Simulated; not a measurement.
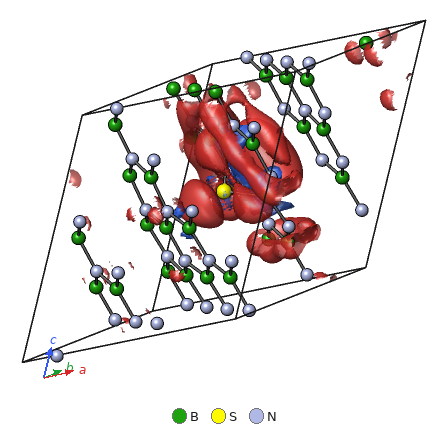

Figure. S on a nitrogen site in BN (64-site supercell, charge +1 at the neutral defect's positions). Change of density from the neutral defect, for each electron removed, positive where density is lost: red surfaces at +0.006 and blue ones at −0.006 1/Å³, in the supercell (defect at the centre) seen at an oblique angle (the regions close to the nuclei are left out). Cores are masked to 0.7 Å (B), 0.7 Å (S) and 0.6 Å (N).

Host space group Fmm2; k mesh 2×2×2, Gaussian smearing of 0.05 eV; spin-polarised; the charge is compensated by a uniform background, with no correction for the cell's size. The whole host distorts in the relaxation (its database cell isn't a minimum at this level), so more than the defect changes. The S atom has relaxed 1.2 Å away from where it was put; distances are from its end position. The host cell comes from a database of computed structures, not from a measurement. Periodic copies of the defect are only 8.2 Å apart, so its states may overlap. The defect started at one place with small seeded moments; other sites and spin states weren't tried.

Computed with DFT PBE, scalar-relativistic, plane waves, PAW.

Core electrons are frozen (PAW), so the fields are smoothed inside the atomic spheres.

### Does the defect hold the charge?

The map is the change of the whole density, so it holds the host's screening as well as the carrier: about 35 % of it stands above the even share that like atoms far from the site hold, and about 20 % lies on the four atoms within 1.9 Å of the site, out of 64. The largest shares are on the S atom at the site (15 %).
- Shares are sums over atomic cells sized by the Bader volumes.
- The moment goes from 1.0 to 0.0 μB.
- The moment changes by about one μB, so the electron removed is of one spin; this alone doesn't say whether it belongs to the defect or to a host band.

Run times: 4.4 min (charged defect), 9.1 s (perfect supercell) and 4.3 min (neutral defect), on 4 threads of Arm Neoverse V2, with other jobs on the host.
